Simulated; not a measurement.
## Single-point calculation, with input and output: Ta

- system: Ta (I4/mmm, 1 atom in the cell)
- method: DFT r2SCAN, scalar-relativistic, plane waves, PAW, no spin polarisation

The structure derives from an entry of the Crystallography Open Database. It belongs to a series of runs on one base structure; here: ratio of the length along z to the lengths across it x 0.96, volume and fractional coordinates fixed. Figures and captions count atoms from 1; the log counts them from 0 in places.

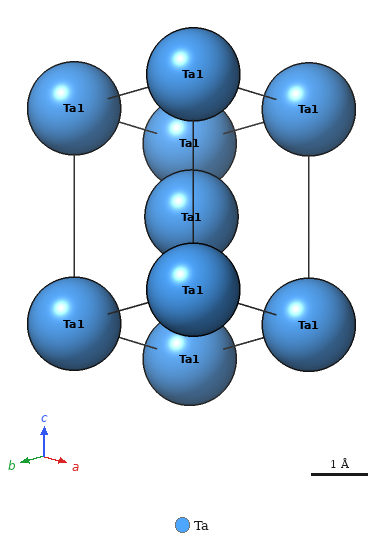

Fig. 1: The structure (spheres-only view of the cell 2 times as large as that of the calculation, set on its symmetry axes, seen at an oblique angle; atoms are numbered from 1 in the order of the input). An atom can appear more than once, as a periodic image.

### Input
```yaml
crystal:
  lattice:
    - [0.0, 2.1327530765, 2.0474429534]
    - [2.1327530765, 0.0, 2.0474429534]
    - [2.1327530765, 2.1327530765, 0.0]
  atoms:
    - { symbol: Ta, position: [0.0, 0.0, 0.0] }
basis:
  ecutwfc: 500
kpoints:
  mp_grid: { grid: [28, 28, 28] }
hamiltonian:
  xc: r2scan
scf:
  occupations: { method: gaussian, width: 0.15 }
output:
  forces: true
  stress: true
  eigenvalues: true
  write_density: true
  write_potential: true
  elf: true
  volumetric_format: npy
```

Run on 1 thread of AMD EPYC (Zen 5), 32 GiB of memory available, shared host.

Command:
```bash
dft run input.yaml --threads 1 --pin off --max-ram 2560MiB --backend cpu --events-out ev --progress --plain --runs-dir out
```

### Output
```
Engine: dft, x86_64-unknown-linux-gnu
Pseudopotentials: kind: paw
Pseudopotential: Ta, paw, valence charge 13, recommended cutoff 500 eV (meta_gga), Ta.paw
Functional definition: r2SCAN
  parameter k0 = 0.174
  parameter k1 = 0.065
  parameter a1 = 4.9479
  exchange = r2scan_x(k0 = k0, k1 = k1, a1 = a1)
  correlation = r2scan_c
Crystal: 1 atoms, lattice volume = 18.626 Å³
Basis set: ecut = 500 eV, 499 PW (Γ), exchange–correlation on 96×96×96 points (64 copies of the dense FFT grid, shifted against one another)
Bands: 11, of which v1, the nominal top of the filled ones, is band 7 counted from 1 (6 counted from 0)
Symmetry: 16 space group operations
Space group: I4/mmm (ITA 139), of the structure as read, at distance tolerance 2.7e-5 Å
k-points: 1639 of 21952
Non-local potential: Ta, projectors of the file, l = 0: 3, l = 1: 2, l = 2: 2, l = 3: 1
PAW form: soft (Blöchl's): semilocal exchange-correlation on the pseudo side does not see the compensation charge
PAW frozen core: Ta, regenerated for the run's functional (the file was generated under x = pbe(κ = 0.804, μ = 0.2195149727645171), c = pbe(β = 0.06672455060314922))
PAW one-centre angular grid: Ta, 590 points (default); XC on 160 Gauss nodes
Initial density: superposition of atomic densities (neutral atoms: chi_scale 0, normalization atom), corrected by the library's trained network
Initial wavefunctions: pseudopotential atomic-orbital guess
Functional: x = r2scan, c = r2scan; τ floored in thin density (d = 2e-4 eV/Å³)
SCF iter   1: F=—  HF=-9944.071149 eV  |F-HF|=—  |Δ(HF+E_count)|=         —  Δρ=6.72e-3  dr2=2.37e-3  dr2_τ=1.59e-2  ethr=1.77e-3  ⟨swp⟩=5.1  Hψ=105360  notcnv=0
preconditioner: auto → none  [metal: Δε(μ)=0.001 eV  Ē_g=8.331 eV  σ=0.150 eV  W_gap=0.00  n_scr=0 (ndim 8)  ℏωp=19.2 eV  f_vac=0.000  D(μ)=1.19/eV (n_scr^D=14)]
SCF iter   2: F=—  HF=-9944.089224 eV  |F-HF|=—  |Δ(HF+E_count)|=   1.81e-2  Δρ=4.18e-3  dr2=1.07e-3  dr2_τ=2.86e-4  ethr=1.82e-5  ⟨swp⟩=2.5  Hψ=40899  notcnv=0
SCF iter   3: F=—  HF=-9944.090244 eV  |F-HF|=—  |Δ(HF+E_count)|=   1.02e-3  Δρ=1.15e-3  dr2=1.25e-4  dr2_τ=4.03e-5  ethr=8.22e-6  ⟨swp⟩=2.0  Hψ=26770  notcnv=0
SCF iter   4: F=—  HF=-9944.090321 eV  |F-HF|=—  |Δ(HF+E_count)|=   7.68e-5  Δρ=3.37e-4  dr2=9.63e-6  dr2_τ=2.31e-6  ethr=9.58e-7  ⟨swp⟩=2.0  Hψ=26781  notcnv=0
SCF iter   5: F=—  HF=-9944.090325 eV  |F-HF|=—  |Δ(HF+E_count)|=   4.09e-6  Δρ=1.25e-4  dr2=1.30e-6  dr2_τ=3.08e-7  ethr=7.41e-8  ⟨swp⟩=1.1  Hψ=18064  notcnv=0
SCF iter   6: F=-9944.090326 eV  HF=-9944.090326 eV  |F-HF|=1.28e-9  |Δ(HF+E_count)|=   5.61e-7  Δρ=6.19e-6  dr2=3.60e-9  dr2_τ=1.53e-10  ethr=7.69e-10  ⟨swp⟩=7.6  Hψ=106866  notcnv=0
SCF 1 converged in 6 iterations: F = -9944.090326 eV  dr2 = 3.60e-9
  greatest PAW one-centre occupation: 0.998 electrons in one spin orbital (limit 2), on the Ta atom at site 0 (counted from 0), in its partial waves of l = 0
```

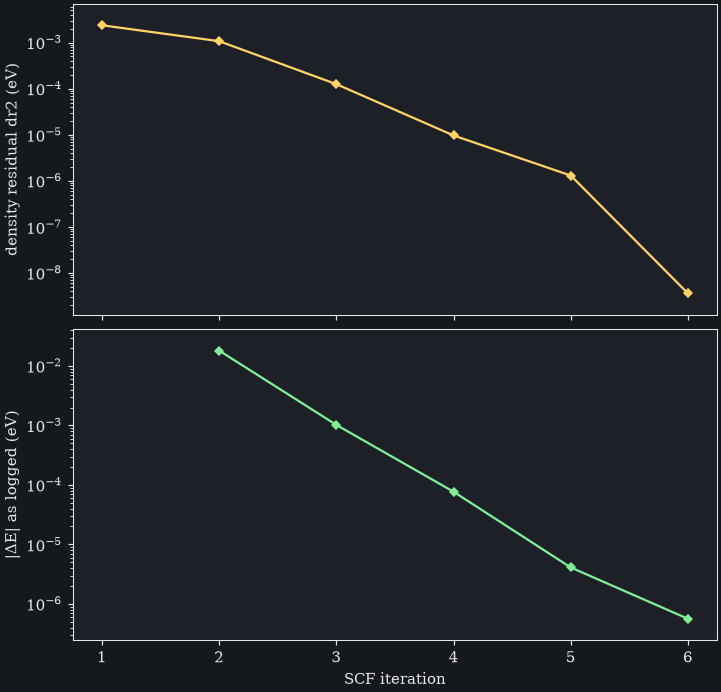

Fig. 2: Convergence of the self-consistent field: density residual dr2 and size of the energy change against the SCF iteration. The residual falls at every step.

```
SCF converged after 6 iterations
Free energy (F): -9944.090326 eV
Harris-Foulkes:  -9944.090326 eV  (|F-HF|=1.28e-9)
Internal energy: -9944.077131 eV  (E = F + TS)
E sigma→0 (E₀):  -9944.083729 eV
Entropy (-TS):   -0.013195 eV (-13.195 meV/atom)
Fermi energy:    18.181450 eV
--- Per-component energies (eV) ---
  E_band       = -125.816253
  E_kinetic    = 365.981644
  E_local      = -566.477727  (includes V_loc(G=0)·N_el)
  E_nonlocal   = 14.360240
  E_hartree    = 195.350441
  E_xc         = -204.077191
  E_vxc        = -221.461292  (∫ρ·V_xc dr)
  E_paw        = -8422.697253  (= ΣΔE_a)
  E_vpaw       = -120.033262  (= ΣTr[D̂ρ^β])
  E_aug_tail   = 0.000085  (compensation charges beyond the density's cutoff)
  E_vtau       = 11.113883  (kinetic-family band-sum trace: ∫τ·v_τ [+ j·A + Jᵃ·Aᵃ] dr)
  E_ewald      = -1325.761090
  E_core_change = -0.756280  (= ΣΔE_core)
  E_smearing   = -0.013195  (= −TS)
  E_closure    = -0.000000  (closes the sum)
  Σ components = -9944.090326   (vs F -9944.090326, Δ=0.00e0)
--- Forces (eV/Å), atoms counted from 1 ---
  atom   1  Ta    -0.00000000     0.00000000    -0.00000000
  max |Σ_I F_I| component: 1.23e-32 eV/Å
--- Stress (GPa, compression-positive) ---
        1.554290       0.000000       0.000000
        0.000000       1.554290       0.000000
        0.000000       0.000000      -3.983245
  P = ⅓ Tr σ = -0.2916 GPa (-2.916 kbar)
--- Band table (eV; the first three rows and the last of 1639) ---
  k-point 0: bands = ["-51.2274", "-16.5371", "-16.5366", "-16.5366", "9.6193", "18.5228", "18.5228", "19.0917", "21.5787", "22.3492", "30.8344"]
  k-point 1: bands = ["-51.2262", "-16.5516", "-16.5388", "-16.5383", "9.6734", "18.5006", "18.5485", "19.0892", "21.5563", "22.3177", "30.9500"]
  k-point 2: bands = ["-51.2224", "-16.5951", "-16.5455", "-16.5426", "9.8336", "18.4155", "18.6213", "19.1060", "21.4971", "22.2308", "31.2823"]
  k-point 1638: bands = ["-51.0824", "-17.5708", "-16.9774", "-16.9774", "13.6465", "14.5751", "21.6307", "24.3495", "24.9561", "24.9561", "29.3190"]
```

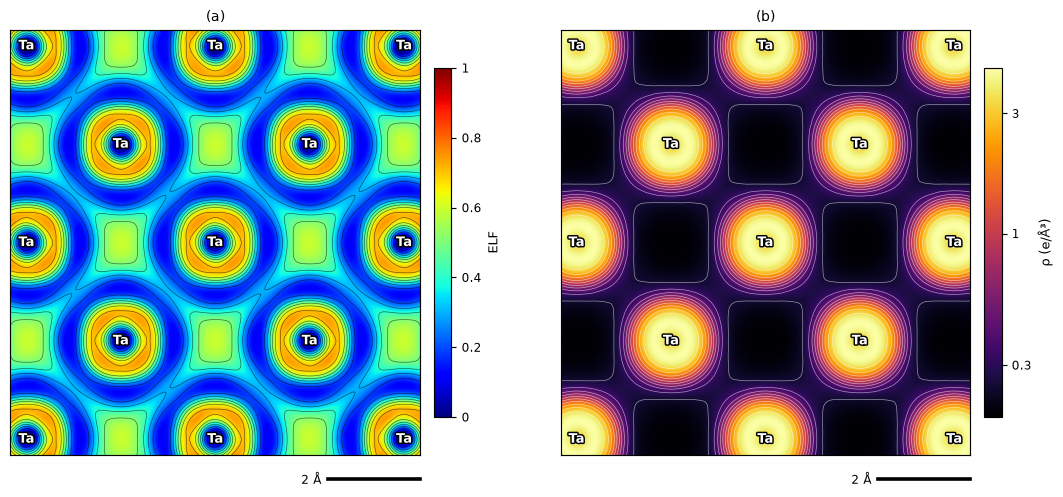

Fig. 3: (a) ELF; (b) valence charge density (pseudo) on the (110) plane of the conventional cell. Atoms in the plane: Ta. Ta–Ta (2.96 Å): ρ at the midpoint is about 0.27 e/Å³; the ELF is about 0.30 at the midpoint (no shared electron pair). Away from the nuclei the density in this plane falls to 0.19 e/Å³ at its lowest.5. The strong features right at Ta lie inside the PAW spheres (semicore, d or f shells) and say nothing about bonding. The plotted fields are those of the smooth pseudo-waves, so they aren't physical inside the PAW spheres.

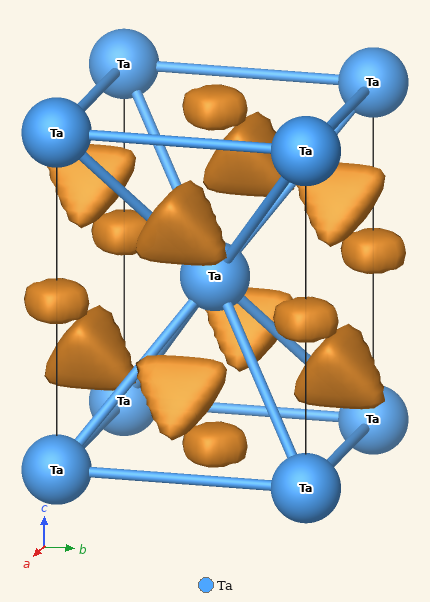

Fig. 4: Isosurface of the electron localisation function at 0.55 (orange), seen slightly off an axis. Only the valence region is drawn (cores and ρ < 0.01 e/Å³ removed). Sticks mark near contacts. The outline is the cell set on symmetry axes. Profiles from the grid: Ta–Ta (2.96 Å): the ELF is about 0.30 at the midpoint (no shared electron pair). Ta–Ta (3.02 Å): the ELF is about 0.30 at the midpoint; no shared electron pair.

### Summary

```csv
quantity,value
outcome,converged
space group (tolerance 0.01 Å),I4/mmm (139)
electrons treated,13
free energy,−9944.0903 eV
Fermi energy,18.181 eV
gap on the k-point mesh,none (metallic)
pressure,−0.29 GPa
largest force (length of the vector),under 0.001 eV/Å
wall time,16 s
peak memory,0.76 GiB
```

### Notes

Spin–orbit coupling is left out, which matters for Ta.
